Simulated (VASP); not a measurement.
**WB: 7 runs along one coordinate**

System: WB (Cmcm, 4 atoms in the cell).
Method: Kohn-Sham DFT of a periodic cell, PBEsol, VASP PAW PBE potentials, recommended, no spin polarisation (VASP 6.6.1).

The 7 runs differ only in the geometry, by an even scaling of the cell at fixed fractional positions. The structure derives from a Materials Project entry.

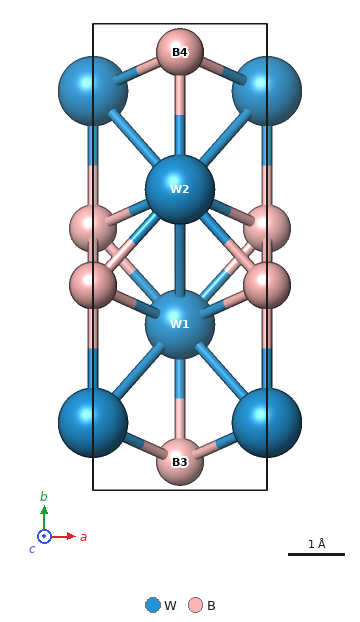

Figure 1. The structure of run 4 (ball-and-stick view of the cell 2 times as large as that of the calculation, set on its symmetry axes, along the c axis; atoms are numbered from 1 in the order of the input).

### INCAR of run 4
```
PREC = Accurate
ENCUT = 520
EDIFF = 1E-7
ISMEAR = -1
SIGMA = 0.05
LREAL = False
LASPH = True
NELM = 60
ALGO = Normal
ISIF = 2
LWAVE = False
LCHARG = True
GGA = PS
LELF = True
LVHAR = True
NBANDS = 25
```

### KPOINTS of run 4
```
regular mesh
0
Gamma
  9 9 9
```

### POSCAR of run 4
```
BW
1.0
    1.5809060600     -4.2411156800      0.0000000000
    1.5809060600      4.2411156800      0.0000000000
    0.0000000000      0.0000000000      3.0951265000
W B
2 2
Direct
    0.1446147700      0.8553852300      0.2500000000
    0.8553852300      0.1446147700      0.7500000000
    0.4389781600      0.5610218400      0.2500000000
    0.5610218400      0.4389781600      0.7500000000
```

Command:
```bash
cat potpaw_PBE.64/W_sv/POTCAR potpaw_PBE.64/B/POTCAR > POTCAR
mpirun -np 1 vasp_std > vasp.out
```

Run 6 has the same physical settings and fractional positions; its lattice vectors (Å) are:
```
   1.601710   -4.296926    0.000000
   1.601710    4.296926    0.000000
   0.000000    0.000000    3.135857
```

### Results, with one run withheld

```csv
run,volume per atom (Å³),"free energy per atom, from the lowest run given (meV)",pressure (GPa)
1,9.754,33.70,21.50
2,9.961,11.67,12.42
3,10.169,0.80,4.25
4,10.376,0.00,−3.11
5,10.584,8.25,−9.75
6,10.791,?,?
7,10.999,48.45,−21.11
```

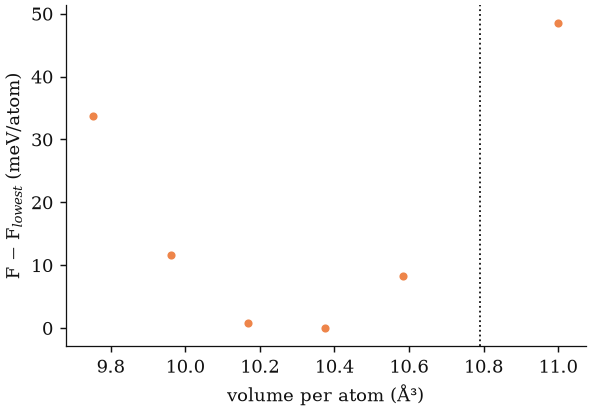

Figure 2. Free energy per atom of the runs given; the dotted line marks run 6.

Estimate the energy of run 6 from the others.

A cubic polynomial in V^(−2/3) (the Birch–Murnaghan form), fitted to the 6 runs given, misses them by at most 0.02 meV per atom. With x = V^(−2/3) − 0.21132 Å⁻², it reads F = −0.82578 − 79.694 x + 5.8551e+05 x² + 3.101e+05 x³ (meV per atom). At run 6 it gives 24.63 meV per atom, and the run itself gives 24.68. The slope of the fit gives a pressure −dF/dV of −15.60 GPa there, and the run prints −15.73 GPa. The two needn't agree exactly: the fit is approximate, and the printed stress carries an error of its own. The fit has its minimum at 10.289 Å³ per atom, where V d²F/dV² gives 362 GPa. Cell shape and fractional positions are held, so this is the stiffness under even scaling; the relaxed bulk modulus wasn't computed.

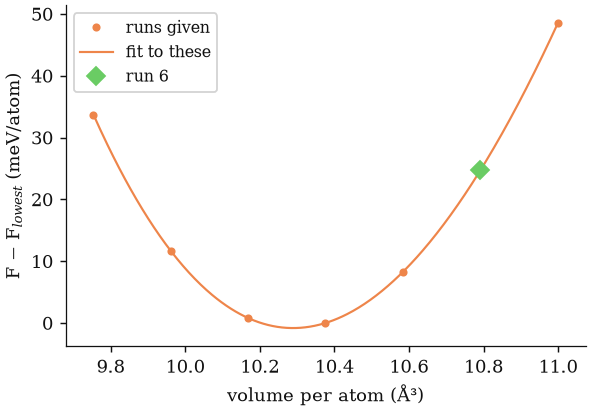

Figure 3. The fit and the withheld run.

### OSZICAR and lines of OUTCAR (run 6)
```
N       E                     dE             d eps       ncg     rms          rms(c)
DAV:   1     0.335307002865E+03    0.33531E+03   -0.19439E+04  6274   0.153E+03
DAV:   2    -0.332067316430E+02   -0.36851E+03   -0.35705E+03  6865   0.460E+02
DAV:   3    -0.469499339239E+02   -0.13743E+02   -0.13425E+02  7829   0.872E+01
DAV:   4    -0.471260443095E+02   -0.17611E+00   -0.17535E+00  7020   0.988E+00
DAV:   5    -0.471278012904E+02   -0.17570E-02   -0.17560E-02  7879   0.104E+00    0.381E+01
DAV:   6    -0.433555953934E+02    0.37722E+01   -0.12189E+01  7442   0.237E+01    0.118E+01
DAV:   7    -0.432671582029E+02    0.88437E-01   -0.79540E-01  7291   0.565E+00    0.463E+00
DAV:   8    -0.432361234772E+02    0.31035E-01   -0.45332E-02  7301   0.134E+00    0.573E-01
DAV:   9    -0.432337734662E+02    0.23500E-02   -0.47619E-03  8383   0.623E-01    0.113E-01
DAV:  10    -0.432336450884E+02    0.12838E-03   -0.61951E-04  7084   0.226E-01    0.456E-02
DAV:  11    -0.432336424278E+02    0.26606E-05   -0.44771E-05  8326   0.700E-02    0.654E-03
DAV:  12    -0.432336422711E+02    0.15667E-06   -0.49401E-06  8283   0.248E-02    0.696E-03
DAV:  13    -0.432336420915E+02    0.17966E-06   -0.27320E-07  6353   0.433E-03    0.843E-04
DAV:  14    -0.432336420602E+02    0.31213E-07   -0.47855E-08  3510   0.226E-03
   1 F= -.43233642E+02 E0= -.43227344E+02  d E =-.125967E-01
[... from OUTCAR:]
  free energy    TOTEN  =       -43.23364206 eV
  energy without entropy =      -43.22104539  energy(sigma->0) =      -43.22734373
 E-fermi :  11.4465     XC(G=0): -13.5915     alpha+bet :-18.5271
  free  energy   TOTEN  =       -43.2336420602 eV
  energy  without entropy=      -43.2210453949  energy(sigma->0) =      -43.22734373
```

Notes: Spin–orbit coupling is left out, which matters for W.

Wall-clock times with 4 atoms in the input: PBEsol equation of state (6 runs), 62 to 64 s each; PBEsol single point, 66 s. They ran on one MPI rank of AMD EPYC 9R45 (Zen 5). The times give a sense of scale, and aren't a controlled comparison. The hosts were shared with other jobs.
